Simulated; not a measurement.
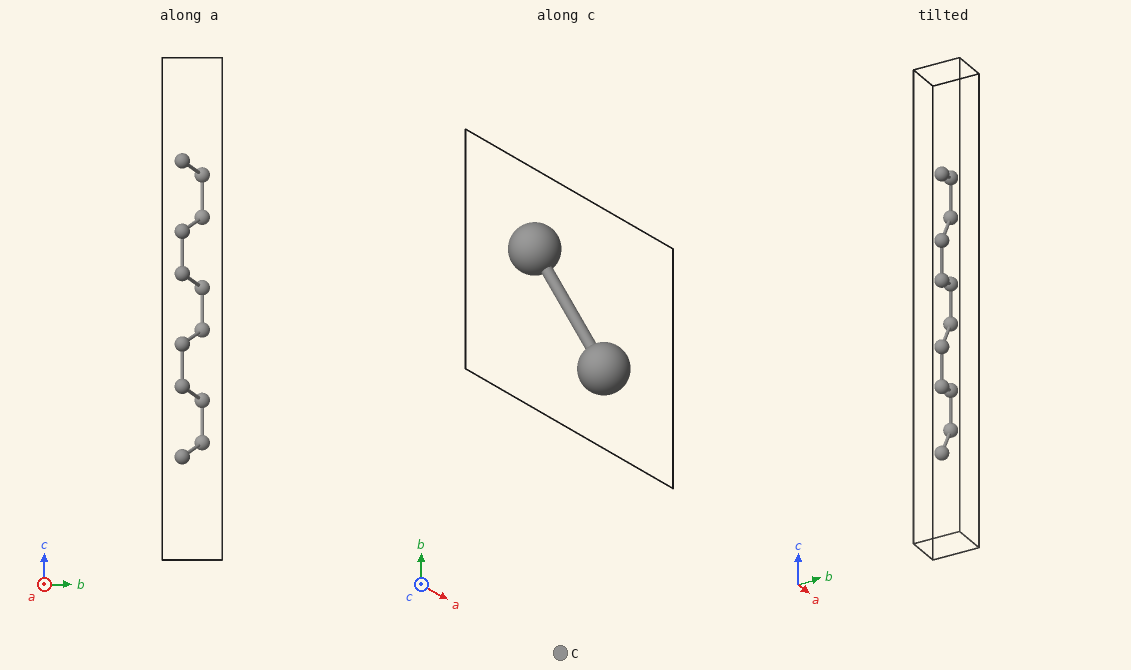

Structure drawing (ball-and-stick), viewed along the a axis, along the c axis and slightly off an axis. Atoms at the boundary of the simulation cell (the box) are drawn once for each face, edge or corner they touch. Cell: a = 2.522 Å, b = 2.522 Å, c = 18.356 Å, α = 90.00°, β = 90.00°, γ = 120.00°.

Notes on the structure:

The element is carbon. The cell holds twelve atoms. The coordination, counted out to bonding distance, is C 3 to 4 (mean 3.8). The contacts within bonding distance build C layers parallel to (001).

It goes back to an entry, possibly a prediction, of the Crystallography Open Database. The crystal was then opened or pressed together across a cut. It went into a calculation with the program.

At this level of theory the run's own cell isn't at rest (forces up to 4.9 eV/Å), so its distances can differ from those at equilibrium, the more so the softer the solid.

The r2SCAN single point behind this (12 atoms in its input) took 26 s (wall time) on 2 threads of Intel Xeon at 2.5 GHz (Skylake/Cascade Lake), with a peak memory of 0.57 GiB. The host was shared, so the time is rough. The program was a development build.
